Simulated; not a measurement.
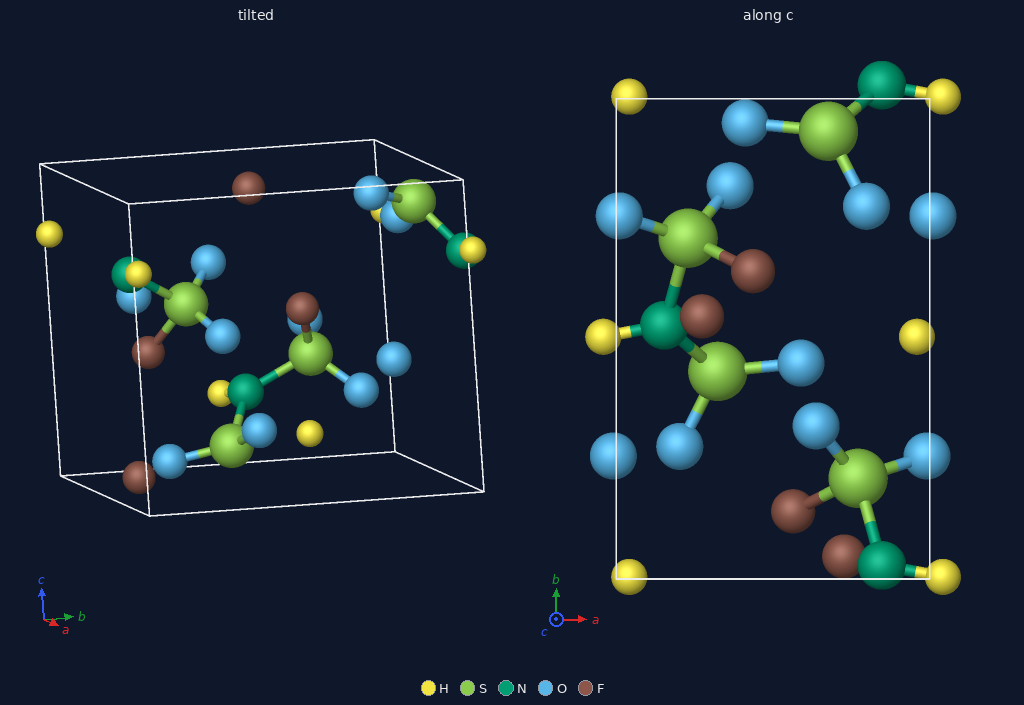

Ball-and-stick representation of a periodic structure, projected slightly off an axis and along the c axis. The frame is the conventional unit cell; atoms at its boundary are shown with their periodic copies.

The cell is given by a = 5.30 Å, b = 7.98 Å, c = 6.93 Å, α = 90.00°, β = 100.36°, γ = 90.00°.

> Which compound is drawn?

HS$_{2}$NO$_{4}$F$_{2}$. The cell holds 2 H, 4 S, 2 N, 8 O, 4 F, counting shared atoms by their share.

> Space group?

P2_1 (No. 4).

> How many neighbours does F have, and of what kind?

One S at about 1.6 Å.

> How many neighbours does S have, and of what kind?

Each S has two O, one N and one F in a distorted tetrahedral arrangement (about 1.4 Å to O, 1.7 Å to N, 1.6 Å to F).

> What extended units do the bonds make?

The bonds build separate HS2NO4F2 groups.

The structure comes from a structure listed in the Materials Project. Earlier steps of the study may have refined or changed the cell and positions. The program was used for an electronic-structure calculation on it.

Time and hardware: the run behind this (20 atoms in its input) needed 73 s on one thread of Arm Neoverse V1. Launch command: `dft run input.yaml --threads 1 --pin off --max-ram 2560MiB --backend cpu --events-out ev --progress --plain --runs-dir out`. The host was shared, so the time is rough. The program was a development build.
